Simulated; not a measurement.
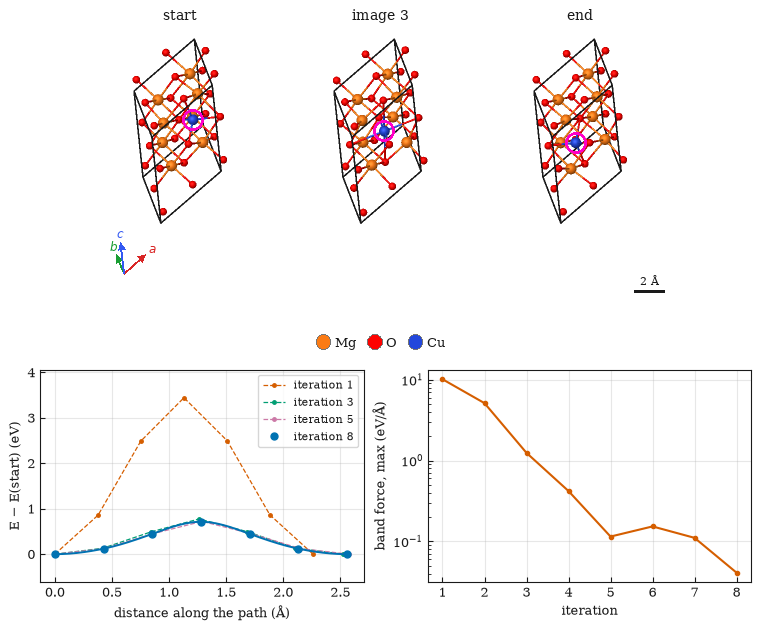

NEB run on MgO with an interstitial Cu (17 atoms in the cell, charge +1). Images are numbered from 0 (start) to 6 (end). The plot follows the band through its iterations. Style: ball-and-stick. Shown: the reduced simulation cell (origin moved), from a free direction. The moving atom is ringed, with any periodic copies. Lengths and directions refer to the drawn axes. Bonds to atoms that aren't drawn are left out.

All numbers below come from an electronic-structure code, DFT PBE-D3(BJ), scalar-relativistic, plane waves, PAW. Run with plane-wave cutoff 420 eV; k-point mesh 2 × 2 × 2; Gaussian smearing 0.02 eV; 5 movable images; climbing image; force threshold 0.05 eV/Å; iteration limit 61; starting path by image-dependent pair potential.

Did the band converge, and can the barrier be trusted?

The result is final at these settings. The band converged in 8 iterations. The largest component of the band force went from 10 to 0.041 eV/Å. The climbing image converged on the top of the path. A check of its curvatures found one unstable direction (−3.7 eV/Å²), as a transition state must have. The first iteration put the highest image at 3.44 eV. The two ends have the same energy, and the highest point, image 3, lies 0.71 eV above the start.

Limits of the set-up: the periodic images lie only 6.0 Å apart, so the values are limited by the cell's size; the cell is charged, on a uniform background, and energies carry no finite-size correction.

The run took 6.4 min on 1 thread of Arm Neoverse V2, on a shared host, peak memory 0.7 GiB.

PAW datasets: the set soft_1.
